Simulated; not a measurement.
La₂O₃

Input

```
crystal:
  lattice:
    - [4.0138035754, 0.0, 0.0]
    - [-2.0069017877, 3.4760558621, 0.0]
    - [0.0, 0.0, 5.9677428257]
  atoms:
    - { symbol: La, position: [0.6666666667, 0.3333333333, 0.7547594799] }
    - { symbol: La, position: [0.3333333333, 0.6666666667, 0.2452405201] }
    - { symbol: O, position: [0.6666666667, 0.3333333333, 0.3506514336] }
    - { symbol: O, position: [0.3333333333, 0.6666666667, 0.6493485664] }
    - { symbol: O, position: [0.0, 0.0, 0.0] }
kpoints:
  mp_grid: { grid: [12, 12, 4] }
  band_path:
    path:
      - [0.0, 0.0, 0.0]
      - [0.5, 0.0, 0.0]
      - [0.3333333333, 0.3333333333, 0.0]
      - [0.0, 0.0, 0.5]
      - [0.5, 0.0, 0.5]
      - [0.3333333333, 0.3333333333, 0.5]
      - [0.0, 0.5, 0.5]
    npoints: 1
hamiltonian:
  xc: r2scan
scf:
  occupations: { method: fixed }
  n_extra_bands: 5
output:
  forces: true
  stress: true
  eigenvalues: true
  write_density: true
  write_potential: true
  elf: true
  volumetric_format: npy
```

Command:

```sh
dft run input.yaml --threads 2 --pin off --max-ram 29491MiB --backend cpu --events-out ev --progress --plain --runs-dir out
```

Below, planes, directions and counts refer to the conventional cell (a = 4.01 Å, b = 4.01 Å, c = 5.97 Å, α = 90.00°, β = 90.00°, γ = 120.00°).

Space group P-3m1; a cell that goes back to a database of computed crystals (as listed there, or changed since), not necessarily the ambient phase; started from the database structure prototype, which need not be the ambient phase; changed on purpose from its base cell (epitaxial xy strain +2.0%); computed pressure about −3 GPa in this cell.

The calculation used DFT, r2SCAN, plane waves, PAW.

The density is the valence pseudo-density of a PAW calculation; it isn't the true density close to the nuclei.

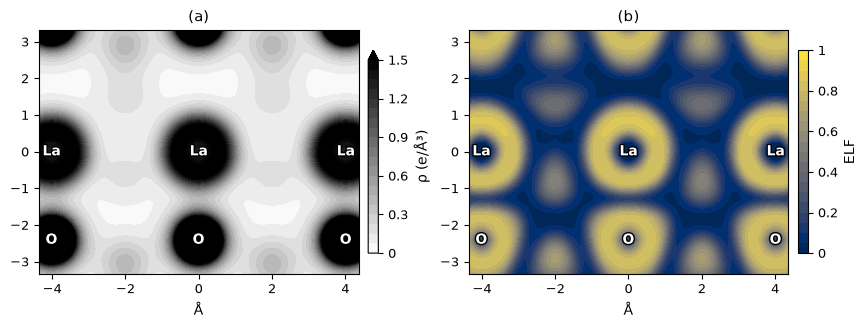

Figure 1. (a) valence pseudo-density; (b) electron localisation function on the (100) plane of the conventional cell.

**Describe what can be read from this map.**

Atoms in the plane: La and O. La–O (2.41 Å): ρ is about 0.46 e/Å³ halfway; the ELF is about 0.25 at the midpoint; a largely ionic contact. Between the atoms the lowest density in this plane is 0.05 e/Å³. The features right at La lie inside the PAW spheres, where the map follows smoothed inner orbitals and isn't to be read closely.

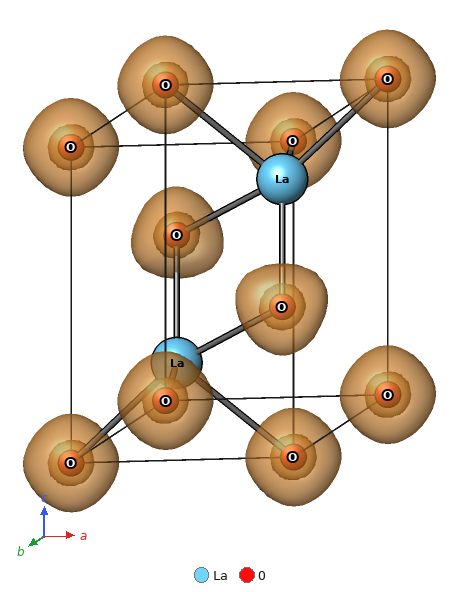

Figure 2. Isosurface of the ELF at 0.75 (orange), seen at an oblique angle. Only the valence region is drawn (cores and ρ < 0.01 e/Å³ removed). Sticks mark near contacts.

**What do the ELF domains correspond to?**

At this value the surface marks out three regions wrapped around O (the valence shell of each), counted in one cell of 5 atoms. Any copies at cell faces, edges or corners count once. Profiles from the grid: La–O (2.40 Å): the ELF is about 0.25 at the midpoint; a closed-shell, largely ionic contact. La–O (2.74 Å): the ELF is about 0.15 at the midpoint: a largely ionic contact.

**Does the calculation make it a metal, or give it a gap?**

It is gapped, with a Kohn–Sham gap of 4.0 eV on the k-point mesh (the band edges may lie off the mesh, which would make the gap smaller).

Run time: the r2SCAN single point behind this (5 atoms in its input) took 11 s of wall time on 2 threads of AMD EPYC 7R13 (Zen 3), with a peak memory of 0.77 GiB. The host was shared, and the program was a development build.
